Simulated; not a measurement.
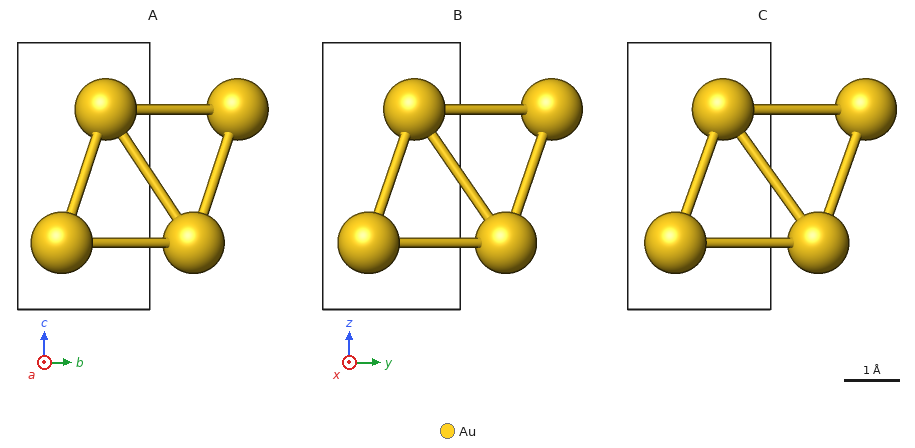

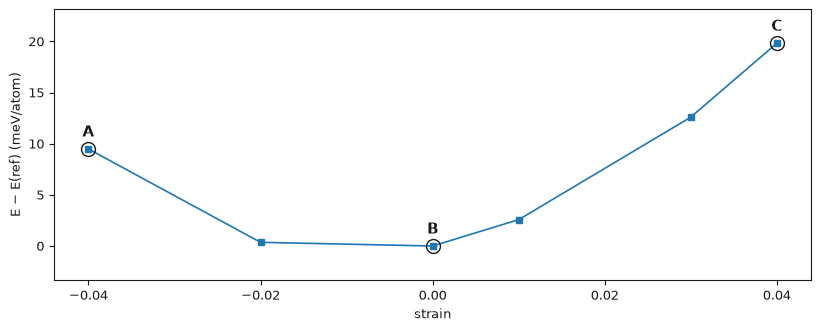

Energy scan for a crystal of Au (P6_3/mmc), in which the cell is strained along y alone, with the atoms kept at their fractional coordinates. x, y and z are the Cartesian axes of the input. The lettered frames are marked on the plot. A ball-and-stick model of the cell of the calculation, repeated 2 × 2 × 1 with one cell outlined, seen along the a axis.

These are results of DFT r2SCAN, scalar-relativistic, plane waves, PAW, not measurements. Settings: plane-wave cutoff 500 eV; k-point mesh 18 × 18 × 10; occupations gaussian; smearing width 0.15 eV; no spin polarisation. Energies (free energies at the smearing named) are counted from the cell as listed in its source, which wasn't relaxed.

Question: What does the scan show?

Answer: The lowest computed point lies at the strain 0.00 (0.0 meV/atom). The end points stand at 9.5 meV/atom (−0.04) and 19.8 meV/atom (0.04). The unrelaxed reference is under a pressure of −1.5 GPa, which tilts the curve. The distortion takes the space group from P6_3/mmc to Cmcm. At the strain −0.04 the cell of the drawing goes b 2.900 → 2.813 Å, γ 120.0° → 121.0°.

The computed points:

| strain | E − E(ref) (meV/atom) |
| --- | --- |
| −0.040 | 9.5 |
| −0.020 | 0.4 |
| 0.000 | 0.0 |
| 0.010 | 2.6 |
| 0.030 | 12.6 |
| 0.040 | 19.8 |

Cost: 6 of the runs behind this (r2SCAN single point; inputs of 2 atoms) took 33 to 58 s of wall time each (median 46 s), on one thread of Intel Xeon Platinum 8259CL (Skylake/Cascade Lake) or Intel Xeon at 2.5 GHz (Skylake/Cascade Lake). Launch command: `dft run input.yaml --threads 1 --pin off --max-ram 2560MiB --backend cpu --events-out ev --progress --plain --runs-dir out`. The hosts were shared with other jobs. The program was a development build.
